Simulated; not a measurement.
LaZn. A set of calculations on one system.

Space group Pm-3m.

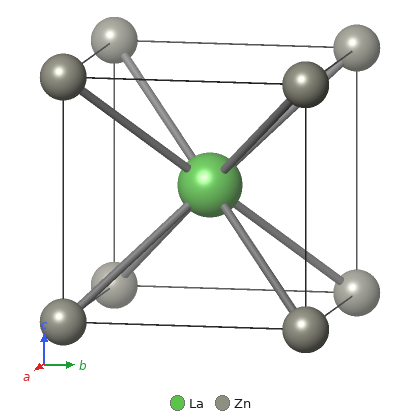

The conventional cell.

Input file:

```
crystal:
  lattice:
    - [3.75, 0.0, 0.0]
    - [0.0, 3.75, 0.0]
    - [0.0, 0.0, 3.75]
  atoms:
    - { symbol: La, position: [0.5, 0.5, 0.5] }
    - { symbol: Zn, position: [0.0, 0.0, 0.0] }
basis:
  ecutwfc: 420
  fft_grid_basis: typed
kpoints:
  mp_grid: { grid: [10, 10, 10] }
hamiltonian:
  xc: pbe
  pseudopotentials: { kind: paw }
scf:
  occupations: { method: gaussian, width: 0.05 }
output:
  forces: true
  stress: true
  eigenvalues: true
  bader: true
  write_density: true
  volumetric_format: npy
  elf: true
```

Run with:

```sh
dft run input.yaml --threads 1 --pin off --max-ram 2560MiB --backend cpu --events-out ev --progress --plain --runs-dir out
```

The picture shows the conventional cell (a = 3.75 Å, b = 3.75 Å, c = 3.75 Å, α = 90.00°, β = 90.00°, γ = 90.00°).

Theory: DFT PBE, scalar-relativistic, plane waves, PAW.

Core electrons are frozen (PAW), so the maps are meaningful between the atoms, not at the nuclei.

### 1. Bonding charge

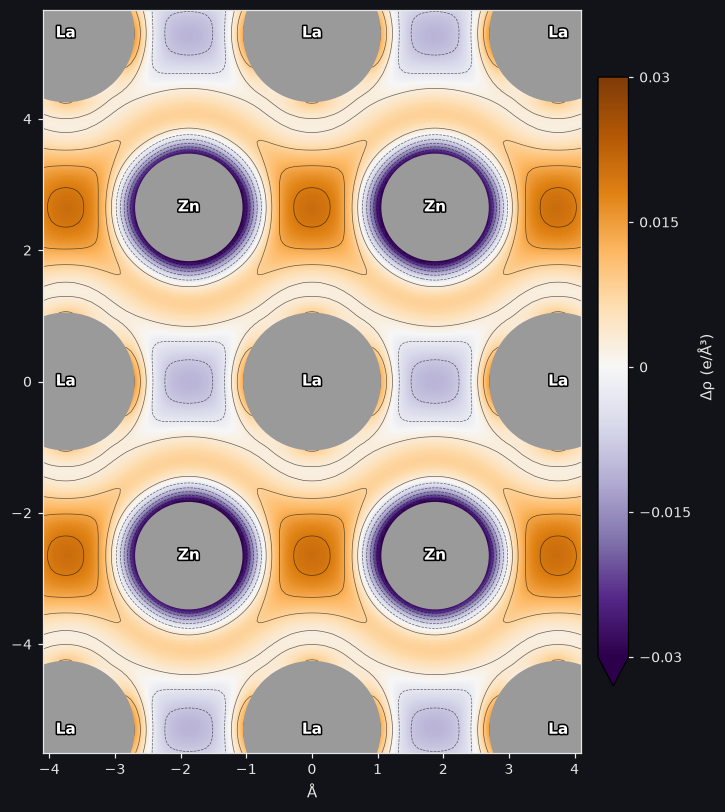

Density of the crystal less the sum of free-atom densities: a map on the (11̄0) plane of the conventional cell, with grey discs over the atomic cores. Cores are masked to 1.0 Å (La) and 0.8 Å (Zn).

**What does the deformation density say about the bonding?**

La–Zn (3.25 Å): Δρ is +0.006 e/Å³ at the midpoint.
Over the whole cell, outside the masked cores, the largest gain, 0.02 e/Å³, lies 1.9 Å from a zinc nucleus, and the largest loss lies at the edge of the masked core of Zn.
In all about 0.13 e an atom is rearranged against the free atoms.

### 2. One group of states

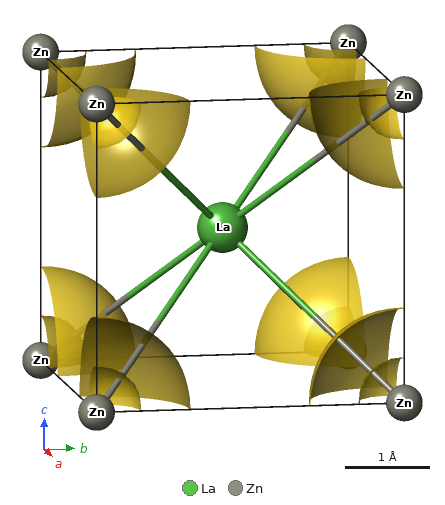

Density of the Kohn–Sham states from −4.0 to −2.0 eV about the Fermi level (the middle third of the occupied valence band), scaled to one electron a cell: yellow surface at 0.04 1/Å³, in the conventional cell seen slightly off an axis.

**Which atoms and orbitals make up these states?**

Löwdin projections on the PAW files' atomic orbitals give Zn 4s (50 %) and La 5d (40 %). In space (atomic cells sized by Bader volumes) the density divides as Zn about 70 % and La about 30 %. The two measures disagree here: the projection uses a minimal set of atomic orbitals, while the spatial cells share out diffuse density by volume.

### 3. Moving an atom

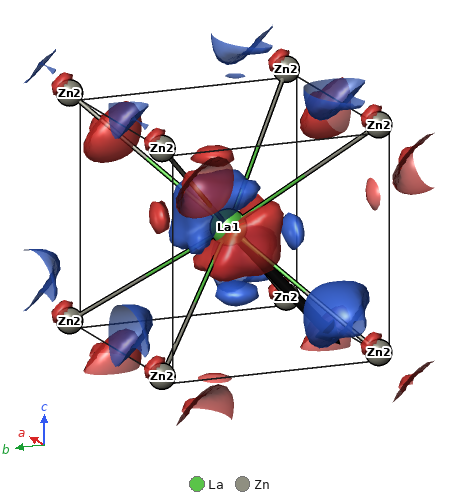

La1 was moved by 0.10 Å roughly along [−1 −2 −2] in the axes of the cell drawn (arrow, not to scale). Change of the density less the rigid motion of the neutral atom's own density: blue surfaces at +0.004 and red ones at −0.004 e/Å³, in the cell of the calculation (origin moved) seen at an oblique angle.

**How do the electrons respond beyond following the atom?**

About 0.04 e is rearranged in the cell. Outside the cores the largest gain lies at the edge of the masked cores of La and Zn, and the largest loss lies at the edge of the masked core of Zn.

**What restoring force does the calculation give for this move?**

The force on it changes by 0.22 eV/Å along the move, against it: a stiffness of about 2.2 eV/Å² for this sublattice shift.

### 4. Taking out a sublattice

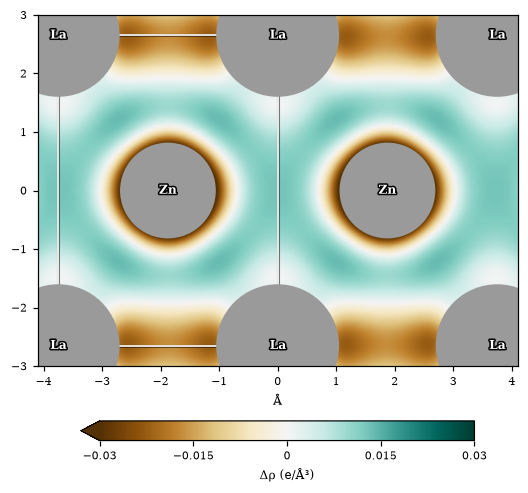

Density of the crystal less the densities of its Zn sublattice and of the rest (La), each computed alone with the atoms in place (the rest without spin, the Zn sublattice without): a map on the (011) plane of the conventional cell, with grey discs over the atomic cores. Cores are masked to 1.0 Å (La) and 0.8 Å (Zn).

**What does the difference density show?**

Over the whole cell, outside the masked cores, the largest gain, 0.014 e/Å³, lies 1.5 Å from a zinc nucleus and 1.7 Å from a lanthanum one, and the largest loss lies at the edge of the masked core of Zn.
- About 0.3 e is rearranged for each Zn atom.
- By Bader's partition Zn carries −0.95 e, so it takes electrons from the rest. Among metals such charges hang on how the charge between the atoms is shared out.

**How much energy binds the Zn sublattice to the rest, with both frozen?**

E(crystal) − E(Zn sublattice) − E(rest) is −2.4 eV for each Zn atom (negative: bound). The references are the frozen sublattices, not the elements, so this isn't a formation energy. A moment in a sublattice run without spin would make it less negative.

### 5. Change of volume

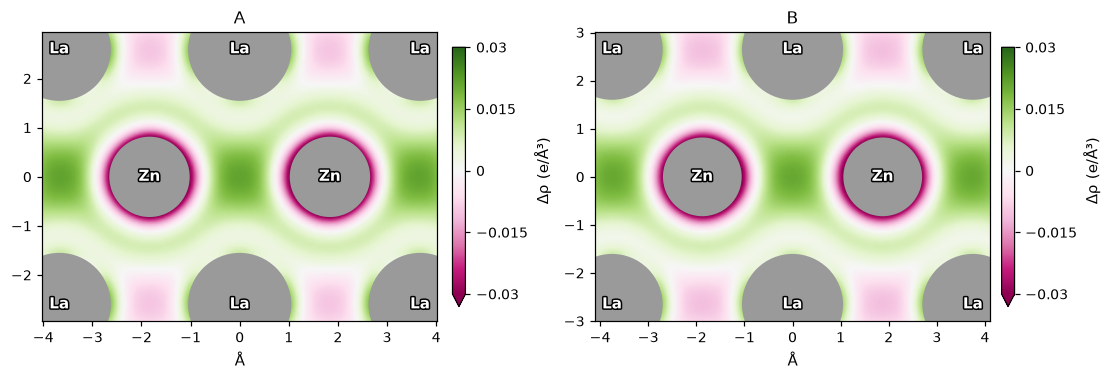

LaZn: deformation density on the (011) plane of the conventional cell at two volumes, with the same fractional coordinates and one colour scale. Grey discs cover the cores. Panel A has 94 % of the volume of panel B.

**What changes between the database cell and the scaled one?**

From B to A, La–Zn goes from 3.25 to 3.18 Å, and Δρ at its midpoint from +0.006 to +0.007 e/Å³.
The pressure is 0.5 GPa in B and 3.9 GPa in A.
The rearranged charge is 0.13 e an atom in B and 0.13 e in A.

### 6. Putting it together

The two pressures give a mean stiffness −ΔP/Δln V of about 55 GPa over this range, with the atoms held at their fractional positions.

Timing: 6 timed runs behind this took 5.9 to 82 s of wall time each (median 12 s), on one thread of Arm Neoverse N1. The hosts were shared with other jobs. The program was a development build.
